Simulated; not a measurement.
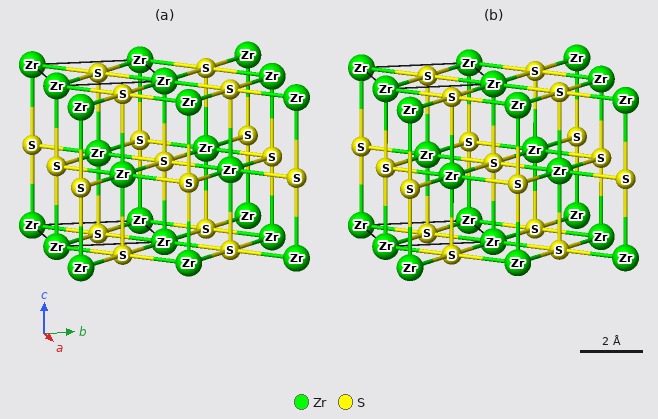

The structure of solid ZrS (set up in I4/mmm) before (left) and after (right) a relaxation, at one scale.

Style: ball-and-stick. Shown: the conventional cell (2 times the calculation's cell), repeated 2 × 2 × 1 with one cell outlined, slightly off an axis. Lengths and directions refer to the drawn axes.

Case: film's bulk on the substrate's plane, third vector and atoms relaxed.

The calculation used an electronic-structure code, DFT r2SCAN, scalar-relativistic, plane waves, PAW.

Input file:
```yaml
crystal:
  lattice:
    - [3.6150163525, 0.0, 0.0]
    - [0.0, 3.6150163525, 0.0]
    - [1.8075081762, 1.8075081762, 2.6816157799]
  atoms:
    - { symbol: Zr, position: [0.0, 0.0, 0.0] }
    - { symbol: S, position: [0.5, 0.5, 0.0] }
basis:
  ecutwfc: 500
kpoints:
  mp_grid: { grid: [10, 10, 13] }
hamiltonian:
  xc: r2scan
scf:
  occupations: { method: gaussian, width: 0.1 }
output:
  forces: true
  stress: true
  eigenvalues: true
relax:
  adjacent_minimum: "off"
  f_tol: 0.01
  max_steps: 50
  cell: { fix: [a, b, gamma], stress_tol: 0.1 }
```

Run as
```bash
dft run input.yaml --threads 2 --pin off --max-ram 6144MiB --backend cpu --events-out ev --progress --plain --runs-dir out
```

What changed between the two?

Answer. The atoms keep their places relative to the cell (all moves are under 0.005 Å). The drawn cell changes as follows: a = b unchanged at 3.615 Å, c 5.363 → 5.261 Å (−1.9 %); the volume changes by −1.9 %. Near-neighbour distances that change, for instance: Zr1–S2 2.682 → 2.630 Å. The space group, which depends on the tolerance, stays I4/mmm (No. 139). Over 3 accepted moves (4 points after the start) the energy falls by 5.7 meV per atom. All forces vanish by symmetry, so only the cell relaxes. The pressure goes from 3.31 to 5.83 GPa. The SCF was repeated once at an unchanged geometry on a basis and grid sized afresh for the cell, which shifted the energy by 0.1 meV per atom at most. The run took roughly 2.4 core-minutes on a shared host.
